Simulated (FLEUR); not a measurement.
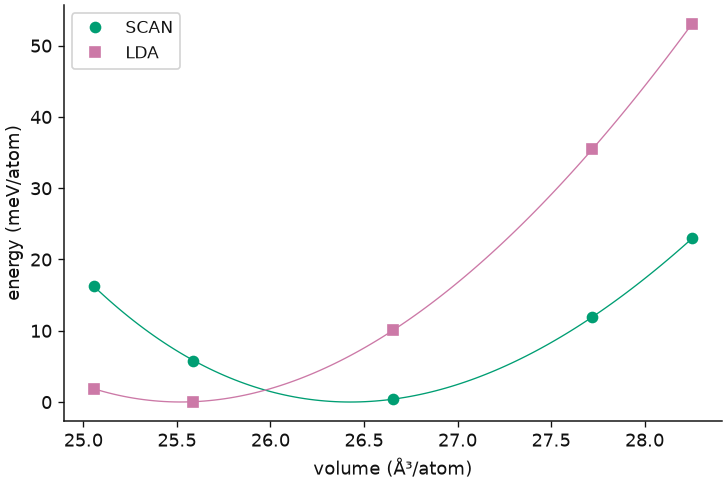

The figure shows the energy against volume, with one curve for each functional, for Sb (space group P6_3/mmc).

How it was computed, with FLEUR MaX-R8.1 (later development tree): all-electron LAPW DFT, no spin polarisation; energies at scaled volumes of the given cell, shape and fractions fixed, counted from the fit's minimum, third-order Birch-Murnaghan fit. All runs: no spin polarisation.

k mesh 9×9×5; occupations Fermi–Dirac; smearing width 0.05 eV; potentials all electron.

> Order the curves by fitted equilibrium volume, smallest first.

LDA 25.520, SCAN 26.427 Å³/atom.

> Order the curves by fitted bulk modulus, smallest first.

SCAN 66.1, LDA 68.5 GPa.

Caveats: the atomic fractions, and in a volume scan the shape, are frozen while scaling, which makes layered, chain and framework solids too stiff.
